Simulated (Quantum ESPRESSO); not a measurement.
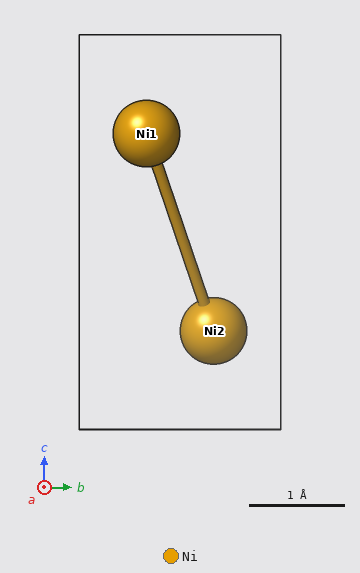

Fig. 1: The structure as given in the input (ball-and-stick view of the cell of the calculation, along the a axis; atoms are numbered from 1 in the order of the input). An atom can appear more than once, as a periodic image. Near neighbours in the periodic cell (some may lie outside the picture): Ni has 12 Ni at 2.45 to 2.51 Å.

## Run report: Ni, geometry relaxation (part 1 of 2)

System: Ni (P6₃/mmc, 2 atoms in the cell).
Method: Kohn-Sham DFT of a periodic cell, PBEsol, GBRV 1.5 PBEsol, spin-polarised (Quantum ESPRESSO 7.5).

The structure derives from a Materials Project entry.

**The input**
```
&CONTROL
  calculation = 'relax'
  prefix = 'pwscf'
  outdir = './tmp'
  pseudo_dir = './pseudo'
  tprnfor = .true.
  tstress = .true.
  disk_io = 'low'
  nstep = 40
  forc_conv_thr = 0.0004
  etot_conv_thr = 1d-05
/
&SYSTEM
  ibrav = 0
  A = 2.4480229
  nat = 2
  ntyp = 1
  ecutwfc = 45
  ecutrho = 360
  nbnd = 29
  occupations = 'smearing'
  smearing = 'fd'
  degauss = 0.00367493
  nspin = 2
  starting_magnetization(1) = 0.0556
/
&ELECTRONS
  conv_thr = 4d-10
  electron_maxstep = 120
  mixing_beta = 0.3
/
&IONS
  ion_dynamics = 'bfgs'
/
ATOMIC_SPECIES
Ni    58.6934 ni_pbesol_v1.4.uspp.F.UPF
CELL_PARAMETERS alat
   0.9999999991    0.0000000000    0.0000000000
  -0.4999999996    0.8660254030    0.0000000000
   0.0000000000    0.0000000000    1.6969872796
ATOMIC_POSITIONS alat
Ni     0.4999999996    0.2886751343    1.2727404597
Ni     0.0000000000    0.5773502687    0.4242468199
K_POINTS automatic
8 8 5 0 0 0
```

Machine: 2 threads of Arm Neoverse V2, 24 GiB of memory available, shared host.

Launch command:
```bash
OMP_NUM_THREADS=1 mpirun -n 2 pw.x -nk 2 -in pw.in > pw.out
```

**Output**
```
This program is part of the open-source Quantum ESPRESSO suite
     for quantum simulation of materials; please cite
         "P. Giannozzi et al., J. Phys.:Condens. Matter 21 395502 (2009);
         "P. Giannozzi et al., J. Phys.:Condens. Matter 29 465901 (2017);
         "P. Giannozzi et al., J. Chem. Phys. 152 154105 (2020);
          URL
     in publications or presentations arising from this work. More details at

     Message from routine setup:
     using ibrav=0 with symmetry is DISCOURAGED, use correct ibrav instead

     K-points division:     npool     =       2
     Subspace diagonalization in iterative solution of the eigenvalue problem:
     a serial algorithm will be used

     G-vector sticks info
     --------------------
     sticks:   dense  smooth     PW     G-vecs:    dense   smooth      PW
     Sum         517     265     85                16739     5865    1099

     Using Slab Decomposition

     bravais-lattice index     =            0
     lattice parameter (alat)  =       4.6261  a.u.
     unit-cell volume          =     145.4964 (a.u.)^3
     number of atoms/cell      =            2
     number of atomic types    =            1
     number of electrons       =        36.00
     number of Kohn-Sham states=           29
     kinetic-energy cutoff     =      45.0000  Ry
     charge density cutoff     =     360.0000  Ry
     scf convergence threshold =      4.0E-10
     mixing beta               =       0.3000
     number of iterations used =            8  plain     mixing
     energy convergence thresh.=      1.0E-05
     force convergence thresh. =      4.0E-04
     Exchange-correlation= SLA  PW   PSX  PSC
                           (   1   4  10   8   0   0   0)
     nstep                     =           40

     celldm(1)=   4.626093  celldm(2)=   0.000000  celldm(3)=   0.000000
     celldm(4)=   0.000000  celldm(5)=   0.000000  celldm(6)=   0.000000

     crystal axes: (cart. coord. in units of alat)
               a(1) = (   1.000000   0.000000   0.000000 )
               a(2) = (  -0.500000   0.866025   0.000000 )
               a(3) = (   0.000000   0.000000   1.696987 )

     reciprocal axes: (cart. coord. in units 2 pi/alat)
               b(1) = (  1.000000  0.577350 -0.000000 )
               b(2) = (  0.000000  1.154701  0.000000 )
               b(3) = (  0.000000 -0.000000  0.589280 )

     PseudoPot. # 1 for Ni read from file:
     ni_pbesol_v1.4.uspp.F.UPF
     Pseudo is Ultrasoft + core correction, Zval = 18.0
     Generated by new atomic code, or converted to UPF format
     Using radial grid of  865 points,  6 beta functions with:
                l(1) =   0
                l(2) =   0
                l(3) =   1
                l(4) =   1
                l(5) =   2
                l(6) =   2
     Q(r) pseudized with 10 coefficients,  rinner =    0.980   0.980   0.980
                                                       0.980   0.980

     atomic species   valence    mass     pseudopotential
     Ni               18.00    58.69340     Ni( 1.00)

     Starting magnetic structure
     atomic species   magnetization
     Ni              0.056

     24 Sym. Ops., with inversion, found (12 have fractional translation)

   Cartesian axes

     site n.     atom                  positions (alat units)
         1        Ni     tau(   1) = (   0.5000000   0.2886751   1.2727405  )
         2        Ni     tau(   2) = (   0.0000000   0.5773503   0.4242468  )

     number of k points=    30  Fermi-Dirac smearing, width (Ry)=  0.0037
                       cart. coord. in units 2pi/alat
        k(    1) = (   0.0000000   0.0000000   0.0000000), wk =   0.0031250
        k(    2) = (   0.0000000   0.0000000   0.1178559), wk =   0.0062500
        k(    3) = (   0.0000000   0.0000000   0.2357118), wk =   0.0062500
        k(    4) = (   0.0000000   0.1443376   0.0000000), wk =   0.0187500
        k(    5) = (   0.0000000   0.1443376   0.1178559), wk =   0.0375000
        k(    6) = (   0.0000000   0.1443376   0.2357118), wk =   0.0375000
        k(    7) = (   0.0000000   0.2886751   0.0000000), wk =   0.0187500
        k(    8) = (   0.0000000   0.2886751   0.1178559), wk =   0.0375000
        k(    9) = (   0.0000000   0.2886751   0.2357118), wk =   0.0375000
        k(   10) = (   0.0000000   0.4330127   0.0000000), wk =   0.0187500
        k(   11) = (   0.0000000   0.4330127   0.1178559), wk =   0.0375000
        k(   12) = (   0.0000000   0.4330127   0.2357118), wk =   0.0375000
        k(   13) = (   0.0000000  -0.5773503   0.0000000), wk =   0.0093750
        k(   14) = (   0.0000000  -0.5773503   0.1178559), wk =   0.0187500
        k(   15) = (   0.0000000  -0.5773503   0.2357118), wk =   0.0187500
        k(   16) = (   0.1250000   0.2165064   0.0000000), wk =   0.0187500
        k(   17) = (   0.1250000   0.2165064   0.1178559), wk =   0.0375000
        k(   18) = (   0.1250000   0.2165064   0.2357118), wk =   0.0375000
        k(   19) = (   0.1250000   0.3608439   0.0000000), wk =   0.0375000
        k(   20) = (   0.1250000   0.3608439   0.1178559), wk =   0.0750000
        k(   21) = (   0.1250000   0.3608439   0.2357118), wk =   0.0750000
        k(   22) = (   0.1250000   0.5051815   0.0000000), wk =   0.0375000
        k(   23) = (   0.1250000   0.5051815   0.1178559), wk =   0.0750000
        k(   24) = (   0.1250000   0.5051815   0.2357118), wk =   0.0750000
        k(   25) = (   0.2500000   0.4330127   0.0000000), wk =   0.0187500
        k(   26) = (   0.2500000   0.4330127   0.1178559), wk =   0.0375000
        k(   27) = (   0.2500000   0.4330127   0.2357118), wk =   0.0375000
        k(   28) = (   0.2500000   0.5773503   0.0000000), wk =   0.0187500
        k(   29) = (   0.2500000   0.5773503   0.1178559), wk =   0.0375000
        k(   30) = (   0.2500000   0.5773503   0.2357118), wk =   0.0375000

     Dense  grid:    16739 G-vectors     FFT dimensions: (  27,  27,  48)

     Smooth grid:     5865 G-vectors     FFT dimensions: (  20,  20,  36)

     Check: negative core charge=   -0.000008
     Generating pointlists ...
     new r_m :   0.4125 (alat units)  1.9083 (a.u.) for type    1

     Initial potential from superposition of free atoms

     starting charge      32.0000, renormalised to      36.0000
     Starting wfcs are   26 randomized atomic wfcs +    3 random wfcs

     Self-consistent Calculation

     iteration #  1     ecut=    45.00 Ry     beta= 0.30
     Davidson diagonalization with overlap
     ethr =  1.00E-02,  avg # of iterations =  5.6

     total energy              =    -673.63183742 Ry
     estimated scf accuracy    <      62.71734972 Ry

     total magnetization       =     0.38 Bohr mag/cell
     absolute magnetization    =     0.43 Bohr mag/cell

     iteration #  2     ecut=    45.00 Ry     beta= 0.30
     Davidson diagonalization with overlap
     ethr =  1.00E-02,  avg # of iterations =  3.1

     total energy              =    -685.70971957 Ry
     estimated scf accuracy    <       2.18757887 Ry

     total magnetization       =     0.89 Bohr mag/cell
     absolute magnetization    =     1.01 Bohr mag/cell

     iteration #  3     ecut=    45.00 Ry     beta= 0.30
     Davidson diagonalization with overlap
     ethr =  6.08E-03,  avg # of iterations =  2.2

     total energy              =    -686.14639537 Ry
     estimated scf accuracy    <       0.11938882 Ry

     total magnetization       =     1.43 Bohr mag/cell
     absolute magnetization    =     1.55 Bohr mag/cell

     iteration #  4     ecut=    45.00 Ry     beta= 0.30
     Davidson diagonalization with overlap
     ethr =  3.32E-04,  avg # of iterations =  2.6

     total energy              =    -686.16804670 Ry
     estimated scf accuracy    <       0.01320593 Ry

     total magnetization       =     1.36 Bohr mag/cell
     absolute magnetization    =     1.49 Bohr mag/cell

     iteration #  5     ecut=    45.00 Ry     beta= 0.30
     Davidson diagonalization with overlap
     ethr =  3.67E-05,  avg # of iterations =  2.3

     total energy              =    -686.17148005 Ry
     estimated scf accuracy    <       0.00357046 Ry

     total magnetization       =     1.39 Bohr mag/cell
     absolute magnetization    =     1.55 Bohr mag/cell

     iteration #  6     ecut=    45.00 Ry     beta= 0.30
     Davidson diagonalization with overlap
     ethr =  9.92E-06,  avg # of iterations =  1.4

     total energy              =    -686.17168816 Ry
     estimated scf accuracy    <       0.00034853 Ry

     total magnetization       =     1.39 Bohr mag/cell
     absolute magnetization    =     1.55 Bohr mag/cell

     iteration #  7     ecut=    45.00 Ry     beta= 0.30
     Davidson diagonalization with overlap
     ethr =  9.68E-07,  avg # of iterations =  2.4

     total energy              =    -686.17171205 Ry
     estimated scf accuracy    <       0.00004096 Ry

     total magnetization       =     1.39 Bohr mag/cell
     absolute magnetization    =     1.56 Bohr mag/cell

     iteration #  8     ecut=    45.00 Ry     beta= 0.30
     Davidson diagonalization with overlap
     ethr =  1.14E-07,  avg # of iterations =  1.3

     total energy              =    -686.17171445 Ry
     estimated scf accuracy    <       0.00000806 Ry

     total magnetization       =     1.39 Bohr mag/cell
     absolute magnetization    =     1.57 Bohr mag/cell

     iteration #  9     ecut=    45.00 Ry     beta= 0.30
     Davidson diagonalization with overlap
     ethr =  2.24E-08,  avg # of iterations =  1.1

     total energy              =    -686.17171510 Ry
     estimated scf accuracy    <       0.00000071 Ry

     total magnetization       =     1.39 Bohr mag/cell
     absolute magnetization    =     1.57 Bohr mag/cell

     iteration # 10     ecut=    45.00 Ry     beta= 0.30
     Davidson diagonalization with overlap
     ethr =  1.97E-09,  avg # of iterations =  1.3

     total energy              =    -686.17171513 Ry
     estimated scf accuracy    <       0.00000017 Ry

     total magnetization       =     1.39 Bohr mag/cell
     absolute magnetization    =     1.57 Bohr mag/cell

     iteration # 11     ecut=    45.00 Ry     beta= 0.30
     Davidson diagonalization with overlap
     ethr =  4.67E-10,  avg # of iterations =  1.5

     total energy              =    -686.17171517 Ry
     estimated scf accuracy    <          7.3E-10 Ry

     total magnetization       =     1.39 Bohr mag/cell
     absolute magnetization    =     1.57 Bohr mag/cell

     iteration # 12     ecut=    45.00 Ry     beta= 0.30
     Davidson diagonalization with overlap
     ethr =  2.02E-12,  avg # of iterations =  2.0

     total energy              =    -686.17171518 Ry
     estimated scf accuracy    <          4.5E-10 Ry

     total magnetization       =     1.39 Bohr mag/cell
     absolute magnetization    =     1.57 Bohr mag/cell

     iteration # 13     ecut=    45.00 Ry     beta= 0.30
     Davidson diagonalization with overlap
     ethr =  1.25E-12,  avg # of iterations =  1.0

     Magnetic moment per site  (integrated on atomic sphere of radius R)
     atom   1 (R=0.412)  charge= 16.6160  magn=  0.7349
     atom   2 (R=0.412)  charge= 16.6160  magn=  0.7349

     End of self-consistent calculation

 ------ SPIN UP ------------

          k = 0.0000 0.0000 0.0000 (   713 PWs)   bands (ev):

   -85.5914 -85.5618 -46.1535 -46.0292 -46.0292 -46.0033 -46.0033 -45.9509
     8.6516  12.8377  15.2267  15.4582  15.4582  15.6962  15.6962  16.2844
    16.2844  17.0887  17.1316  17.1316  22.9674  40.8207  42.0366  43.0598
    43.0598  43.5981  44.3672  44.3672  46.9493

          k = 0.0000 0.0000 0.1179 (   725 PWs)   bands (ev):

   -85.5885 -85.5646 -46.1343 -46.0267 -46.0267 -46.0058 -46.0058 -45.9704
     9.0235  12.5923  15.1514  15.4234  15.4234  15.6320  15.6320  16.0099
    16.4253  16.4253  17.0954  17.0954  24.9722  38.5658  40.9242  42.9888
    43.4112  43.4112  44.5141  44.5141  48.1210

          k = 0.0000 0.0000 0.2357 (   730 PWs)   bands (ev):

   -85.5811 -85.5720 -46.0839 -46.0213 -46.0203 -46.0203 -46.0123 -46.0123
    10.0787  11.5371  15.0014  15.0692  15.4158  15.4158  15.5022  15.5022
    16.7094  16.7094  16.9589  16.9589  28.9629  33.6518  41.1995  41.9346
    44.3352  44.3352  44.8193  44.8193  46.9447

          k = 0.0000 0.1443 0.0000 (   737 PWs)   bands (ev):

   -85.5863 -85.5587 -46.1428 -46.0580 -46.0378 -46.0327 -46.0089 -45.9541
     9.2105  13.1869  15.0786  15.4994  15.5342  15.6375  15.6999  15.9157
    16.1503  16.1891  17.1741  19.1490  23.0784  36.5470  39.6271  40.4353
    42.4274  43.6457  44.8847  46.1622  47.1981

          k = 0.0000 0.1443 0.1179 (   730 PWs)   bands (ev):

   -85.5836 -85.5613 -46.1270 -46.0537 -46.0373 -46.0351 -46.0117 -45.9700
     9.5712  12.9873  15.0913  15.1070  15.3429  15.6416  15.6741  15.8425
    16.3350  16.3596  17.1210  18.1134  25.2940  36.8380  38.9668  40.0245
    40.3033  42.1610  44.4316  45.5037  47.8320

          k = 0.0000 0.1443 0.2357 (   736 PWs)   bands (ev):

   -85.5767 -85.5682 -46.0878 -46.0531 -46.0392 -46.0279 -46.0189 -46.0082
    10.5921  11.9970  14.7845  14.9696  15.2628  15.4656  15.6225  15.7100
    16.6600  16.7522  16.9475  17.2498  29.3709  34.0810  37.6945  39.0218
    41.1923  41.9778  42.9244  43.0593  49.5233

          k = 0.0000 0.2887 0.0000 (   739 PWs)   bands (ev):

   -85.5736 -85.5516 -46.1280 -46.1145 -46.1028 -46.0581 -46.0230 -45.9642
    10.7517  13.7636  14.4925  14.8484  15.2892  15.8669  15.8746  16.1566
    16.3244  16.4747  17.2315  21.6739  23.5271  30.5905  36.3629  37.7648
    38.2517  41.6954  42.7288  45.9978  46.2206

          k = 0.0000 0.2887 0.1179 (   737 PWs)   bands (ev):

   -85.5715 -85.5537 -46.1379 -46.1099 -46.0868 -46.0548 -46.0264 -45.9750
    11.0550  13.6872  14.3366  14.9201  15.1616  15.7394  15.9102  16.3568
    16.3961  16.4682  17.1528  19.6620  26.3491  30.9257  35.6354  36.8365
    39.5658  40.2591  42.5284  43.0140  44.3526

          k = 0.0000 0.2887 0.2357 (   738 PWs)   bands (ev):

   -85.5660 -85.5592 -46.1362 -46.1236 -46.0460 -46.0455 -46.0352 -46.0045
    11.8872  12.9625  14.4496  14.7910  15.1981  15.4910  16.0289  16.2097
    16.6778  16.9288  16.9442  17.9010  30.4380  31.8837  33.6046  35.4816
    38.1994  40.3121  40.5396  41.4746  47.3160

          k = 0.0000 0.4330 0.0000 (   740 PWs)   bands (ev):

   -85.5599 -85.5455 -46.1985 -46.1715 -46.0794 -46.0779 -46.0376 -45.9812
    12.5713  13.6213  13.9037  15.0407  15.5549  15.5562  15.6352  17.0069
    17.0964  17.2561  17.2955  23.6454  24.6092  26.5391  33.0084  33.9242
    34.1011  40.2126  41.2858  43.5284  45.5148

          k = 0.0000 0.4330 0.1179 (   739 PWs)   bands (ev):

   -85.5585 -85.5469 -46.2018 -46.1786 -46.0740 -46.0639 -46.0414 -45.9863
    12.6433  13.5721  14.0539  14.6750  15.5951  15.7594  16.1950  16.9462
    17.0286  17.1451  17.2216  21.3027  25.8454  28.1305  31.2208  34.6308
    36.3409  40.2438  40.7914  41.1319  44.4667

          k = 0.0000 0.4330 0.2357 (   745 PWs)   bands (ev):

   -85.5549 -85.5505 -46.2024 -46.1928 -46.0640 -46.0515 -46.0320 -46.0033
    12.8878  13.2785  14.2622  14.4954  15.9798  16.0988  16.5515  16.6129
    17.0859  17.1577  17.3579  18.9784  26.8041  28.1192  33.0758  36.1242
    36.8541  38.3690  39.4947  40.3576  43.5795

          k = 0.0000-0.5774 0.0000 (   736 PWs)   bands (ev):

   -85.5534 -85.5438 -46.2278 -46.1996 -46.0860 -46.0594 -46.0437 -45.9937
    13.2762  13.3815  13.7171  15.4287  15.4967  15.5428  15.7027  17.2607
    17.2935  17.3947  19.0592  20.9813  26.9730  27.4406  30.0456  30.8979
    33.2666  39.9370  40.6991  42.6321  45.2640

          k = 0.0000-0.5774 0.1179 (   750 PWs)   bands (ev):

   -85.5525 -85.5447 -46.2304 -46.2068 -46.0819 -46.0479 -46.0477 -45.9954
    13.0611  13.4082  14.1204  14.5415  15.6828  15.7822  16.6605  17.0548
    17.3170  17.3868  18.7885  20.7311  25.8829  26.0387  32.1769  32.8171
    33.8190  40.0115  40.3258  40.4159  46.7061

          k = 0.0000-0.5774 0.2357 (   744 PWs)   bands (ev):

   -85.5501 -85.5471 -46.2306 -46.2212 -46.0714 -46.0583 -46.0241 -46.0044
    13.0333  13.2691  14.2364  14.3415  16.0680  16.3665  16.5878  17.2417
    17.3402  17.3663  18.7357  19.8867  24.8559  24.8679  35.3625  35.4492
    35.8522  37.6513  39.4718  39.8008  43.0304

          k = 0.1250 0.2165 0.0000 (   735 PWs)   bands (ev):

   -85.5774 -85.5536 -46.1233 -46.1004 -46.0875 -46.0487 -46.0243 -45.9608
    10.2704  13.7225  14.7582  14.7679  15.3918  15.7503  15.7730  16.1514
    16.1880  16.4125  17.1816  20.9654  23.3810  33.5277  33.9815  40.3964
    40.9959  41.9470  42.4303  44.6756  44.9247

          k = 0.1250 0.2165 0.1179 (   732 PWs)   bands (ev):

   -85.5751 -85.5559 -46.1233 -46.0906 -46.0831 -46.0483 -46.0272 -45.9727
    10.5995  13.6174  14.5034  14.8295  15.3566  15.4488  15.9458  16.1227
    16.4169  16.4358  17.1246  19.2519  26.0063  33.8402  34.3459  38.4829
    38.8114  40.7187  44.0810  44.1680  46.2482
```

The PBEsol relaxation behind this (2 atoms in its input) needed 9.1 s on 2 MPI ranks of Arm Neoverse V2. The machine was shared with other jobs, which can slow a run.
